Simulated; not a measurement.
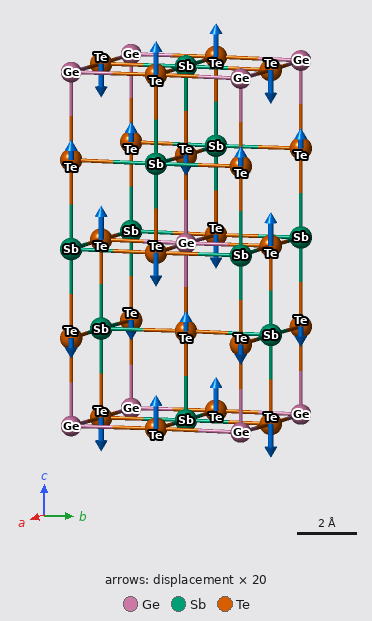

A relaxation of a crystal of GeSb$_{2}$Te$_{4}$ (set up in I-4m2). The starting structure is drawn; blue arrows show the displacements (the part carried along by the change of the cell is left out), 20 times their true length.

A ball-and-stick model of the conventional cell (2 times the calculation's cell), seen slightly off an axis. Lengths and directions refer to the drawn axes.

Method: DFT PBEsol, scalar-relativistic, plane waves, PAW. (plane-wave cutoff 420 eV; k-point mesh 8 × 8 × 8; occupations gaussian; smearing width 0.1 eV; no spin polarisation; cell and atoms relaxed; force threshold 0.005 eV/Å; at most 80 steps)

Question: Which element moves most?

Answer: Tellurium: up to 0.058 Å, against 0.000 Å for antimony.

Question: What did the optimiser do to the structure, and how much energy did it gain?

Answer: The largest moves relative to the cell, 0.058 Å, are those of Te atoms. Sb and Ge stay in place. The volume changes by −5.1 %, with a = b 6.119 → 6.014 Å (−1.7 %), c 12.103 → 11.887 Å (−1.8 %). Near-neighbour distances that change, for instance: Ge–Te 3.003 → 2.915 Å, Sb–Te 3.060 → 3.007 Å, Ge–Te 3.060 → 3.008 Å, Sb–Te 3.048 → 3.029 Å. Bond angles that change, for instance: Te–Ge–Te 179.3° → 177.1°, Ge–Te–Ge 179.3° → 177.1°, Sb–Te–Sb 179.3° → 177.1°. The space group stays I-4m2 (No. 119). The energy falls by 86.9 meV per cell of the calculation in 4 accepted moves (5 points after the start). The largest force component goes from 0.11 to 0.00058 eV/Å. The pressure goes from −2.13 to 0.00 GPa. The SCF was repeated once at an unchanged geometry on a basis and grid sized afresh for the cell, which shifted the energy by 2.2 meV per cell of the calculation at most. The run took 4 min on 2 threads of Arm Neoverse V2, with other jobs on the host, peak memory 0.95 GiB.
